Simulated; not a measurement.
**WC: single-point calculation (part 2 of 2)**

WC (slab, 20 atoms in the cell); DFT PBEsol, scalar-relativistic, plane waves, PAW, no spin polarisation; cutoff 420 eV, 12×6×1 k-mesh, Gaussian smearing of 0.1 eV. The structure derives from an entry of the Crystallography Open Database. It belongs to a series of runs on one base structure; here: (2 0 1) slab cut from the bulk.

Geometry of the input (Å; fractional positions):
```
2.8984  0.0000  0.0000
-1.4492  6.1873  0.0000
0.0000  0.0000  25.5154
C  0.1593  0.3186  0.2939
W  0.7911  0.5823  0.3014
C  0.9504  0.9009  0.3389
W  0.5823  0.1646  0.3464
C  0.7416  0.4832  0.3839
W  0.3734  0.7469  0.3914
C  0.5327  0.0655  0.4288
W  0.1646  0.3292  0.4363
C  0.3239  0.6477  0.4738
W  0.9557  0.9115  0.4813
C  0.1150  0.2300  0.5187
W  0.7469  0.4937  0.5262
C  0.9062  0.8123  0.5637
W  0.5380  0.0760  0.5712
C  0.6973  0.3946  0.6086
W  0.3292  0.6583  0.6161
C  0.4885  0.9769  0.6536
W  0.1203  0.2406  0.6611
C  0.2796  0.5592  0.6986
W  0.9115  0.8229  0.7061
```

### Output, continued
```
  k-point 0: bands = ["-67.3178", "-67.2667", "-67.2611", "-67.2053", "-67.1425", "-67.1343", "-67.0913", "-67.0471", "-67.0361", "-66.9570", "-31.9389", "-31.8903", "-31.8532", "-31.8197", "-31.7881", "-31.7424", "-31.7266", "-31.6223", "-31.5347", "-31.5079", "-31.4529", "-31.3781", "-31.3491", "-31.3207", "-31.2971", "-31.2825", "-31.2533", "-31.2467", "-31.2065", "-31.1983", "-31.1768", "-31.1503", "-31.1230", "-31.1145", "-31.0976", "-31.0946", "-31.0694", "-31.0262", "-31.0112", "-30.9309", "-7.5162", "-6.7566", "-5.6805", "-4.7358", "-4.4730", "-4.4348", "-4.1993", "-4.0353", "-3.4923", "-3.2588", "-1.5374", "-0.6121", "-0.2968", "-0.2563", "0.2192", "0.4369", "0.9887", "1.7133", "2.3695", "2.5341", "2.6682", "2.6969", "2.9101", "3.0150", "3.0988", "3.2587", "3.4273", "3.4967", "3.5600", "3.5827", "3.8139", "3.8522", "3.9926", "4.1613", "4.3486", "4.3797", "4.5203", "4.5809", "4.7951", "4.9820", "5.1636", "5.2158", "5.3442", "5.4650", "5.4771", "5.6720", "5.7403", "5.8965", "6.0689", "6.2807", "6.4348", "7.1625", "7.1792", "7.2813", "7.8324", "8.1763", "8.6383", "9.1014", "9.1902", "9.3350", "9.5168", "9.8010", "10.0631", "10.2344", "10.3818", "10.4290", "10.4620", "10.5333", "10.5609", "10.6126"]
  k-point 1: bands = ["-67.3177", "-67.2663", "-67.2612", "-67.2059", "-67.1424", "-67.1341", "-67.0906", "-67.0508", "-67.0335", "-66.9568", "-31.9194", "-31.8841", "-31.8574", "-31.8087", "-31.7841", "-31.7519", "-31.7182", "-31.6294", "-31.5448", "-31.5001", "-31.4763", "-31.3954", "-31.3677", "-31.3254", "-31.3027", "-31.2774", "-31.2547", "-31.2479", "-31.2124", "-31.1849", "-31.1781", "-31.1216", "-31.1192", "-31.1141", "-31.0958", "-31.0936", "-31.0650", "-31.0296", "-31.0127", "-30.9324", "-7.3809", "-6.6370", "-5.5921", "-4.9279", "-4.6979", "-4.5065", "-4.3207", "-4.1274", "-3.5765", "-3.3970", "-1.1766", "-0.3956", "-0.2094", "-0.1084", "0.3510", "0.5636", "1.0563", "1.6564", "2.2591", "2.5130", "2.6244", "2.7597", "2.8269", "2.9592", "2.9653", "3.1644", "3.2990", "3.4275", "3.5729", "3.6341", "3.8371", "3.9874", "4.0583", "4.2122", "4.2367", "4.3536", "4.4502", "4.6981", "4.8455", "4.9278", "4.9708", "5.1806", "5.2489", "5.3522", "5.6094", "5.7539", "5.8015", "5.9451", "6.2957", "6.4578", "6.5196", "7.2016", "7.2298", "7.3754", "7.7549", "8.1897", "8.3574", "8.9472", "9.2201", "9.2256", "9.3890", "9.6631", "9.8538", "9.9932", "10.0515", "10.1976", "10.3488", "10.5385", "10.6150", "10.7805"]
  k-point 2: bands = ["-67.3175", "-67.2654", "-67.2614", "-67.2072", "-67.1421", "-67.1339", "-67.0888", "-67.0564", "-67.0302", "-66.9563", "-31.8920", "-31.8635", "-31.8401", "-31.7970", "-31.7832", "-31.7363", "-31.7236", "-31.6562", "-31.5748", "-31.5192", "-31.4885", "-31.4344", "-31.3748", "-31.3326", "-31.3176", "-31.2695", "-31.2566", "-31.2501", "-31.2146", "-31.1805", "-31.1635", "-31.1195", "-31.1127", "-31.0977", "-31.0868", "-31.0764", "-31.0559", "-31.0376", "-31.0161", "-30.9357", "-6.9901", "-6.2941", "-5.6488", "-5.3594", "-5.0698", "-4.6483", "-4.4503", "-4.3196", "-3.7371", "-3.6268", "-0.4399", "-0.1141", "0.0088", "0.2119", "0.6335", "0.7280", "1.2446", "1.6210", "1.8865", "2.5315", "2.6262", "2.6603", "2.7285", "2.8386", "2.9776", "3.1315", "3.2278", "3.3882", "3.5441", "3.7500", "3.7747", "3.8477", "3.9057", "4.0107", "4.1977", "4.3217", "4.3562", "4.5351", "4.5355", "4.7642", "5.0797", "5.1938", "5.4927", "5.6586", "5.6733", "5.8943", "5.9577", "6.1520", "6.5370", "6.8003", "6.8045", "7.2059", "7.3824", "7.5628", "7.6928", "7.8813", "8.2412", "8.5770", "8.6370", "9.0245", "9.1859", "9.3161", "9.3932", "9.6453", "9.6489", "10.0522", "10.2711", "10.6382", "10.7736", "10.8049"]
  k-point 37: bands = ["-67.2869", "-67.2334", "-67.2319", "-67.1718", "-67.1090", "-67.1088", "-67.0559", "-67.0253", "-67.0052", "-66.9295", "-31.9453", "-31.8933", "-31.8534", "-31.8375", "-31.8167", "-31.7872", "-31.7813", "-31.7670", "-31.7309", "-31.7120", "-31.6763", "-31.6662", "-31.6354", "-31.5903", "-31.5503", "-31.4988", "-31.4760", "-31.4143", "-31.3939", "-31.3731", "-31.3326", "-31.3237", "-31.2663", "-31.2580", "-31.2440", "-31.1975", "-31.1533", "-31.1499", "-31.1179", "-31.0478", "-4.5455", "-4.4229", "-4.4041", "-4.3299", "-4.3180", "-4.2486", "-4.2309", "-3.6235", "-3.0604", "-3.0330", "-0.3327", "-0.2656", "-0.2100", "0.1166", "0.2513", "0.3292", "0.4519", "0.7913", "0.9087", "1.1070", "1.3485", "1.8992", "2.0702", "2.2629", "2.4730", "2.5208", "2.5676", "2.8587", "2.9419", "3.1359", "3.3014", "3.4001", "3.5650", "3.6228", "3.7086", "3.7754", "4.1080", "4.3261", "4.9592", "5.1517", "5.4655", "5.6039", "5.6892", "5.7755", "5.8400", "6.0504", "6.1023", "6.5214", "7.1900", "7.1999", "7.5814", "8.0574", "8.1846", "8.6795", "8.7276", "8.8636", "9.0414", "9.2269", "9.6483", "10.0884", "10.5508", "10.6709", "10.7369", "10.8442", "10.9510", "11.0646", "11.2821", "11.4468", "11.5045", "11.5493"]
```

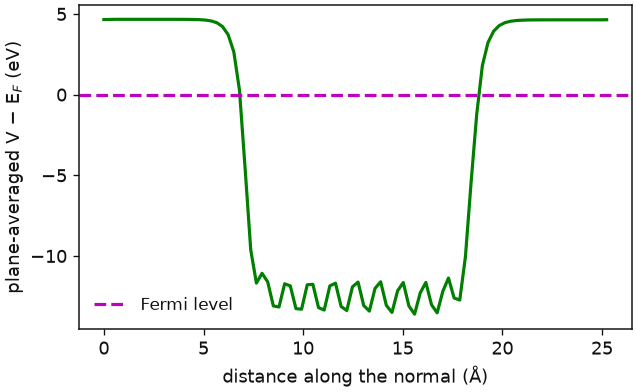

*Plane average of the electrostatic potential energy of an electron across the cell, from the Fermi level.*

The vacuum level lies 4.63 eV above the Fermi level on the upper side and 4.66 eV on the lower.

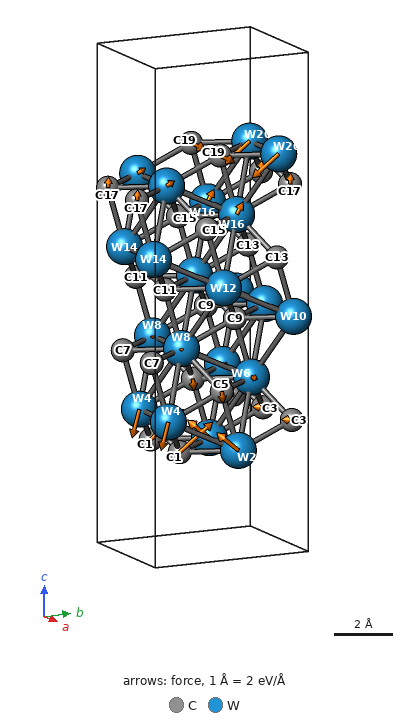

*Forces on the atoms as orange arrows (ball-and-stick view of the 2 × 1 repeat of the cell, with the vacuum cut short, seen slightly off an axis; atoms are numbered from 1 in the order of the input); the smallest are left out.*

The largest act on C1 (3.21 eV/Å); W20 (2.57 eV/Å); W2 (2.15 eV/Å); W4 (2.12 eV/Å), among others. The geometry is not a stationary point of this energy.

### Results in brief

```json
{"quantity": "outcome", "value": "converged"}
{"quantity": "electrons treated", "value": "180"}
{"quantity": "free energy", "value": "−105027.2556 eV"}
{"quantity": "work function, top face", "value": "4.63 eV"}
{"quantity": "work function, bottom face", "value": "4.66 eV"}
{"quantity": "Fermi energy", "value": "6.847 eV"}
{"quantity": "gap on the k-point mesh", "value": "none (metallic)"}
{"quantity": "work function (upper face)", "value": "4.63 eV"}
{"quantity": "largest force (length of the vector)", "value": "3.206 eV/Å"}
{"quantity": "hardware", "value": "2 threads of Arm Neoverse V1, 24 GiB of memory available, shared host"}
{"quantity": "wall time", "value": "2.8 min (CPU time 5.7 min)"}
{"quantity": "peak memory", "value": "1.6 GiB"}
```

The program warns: the k-point mesh lowers the symmetry that the run can use. Spin–orbit coupling is left out, which matters for W.
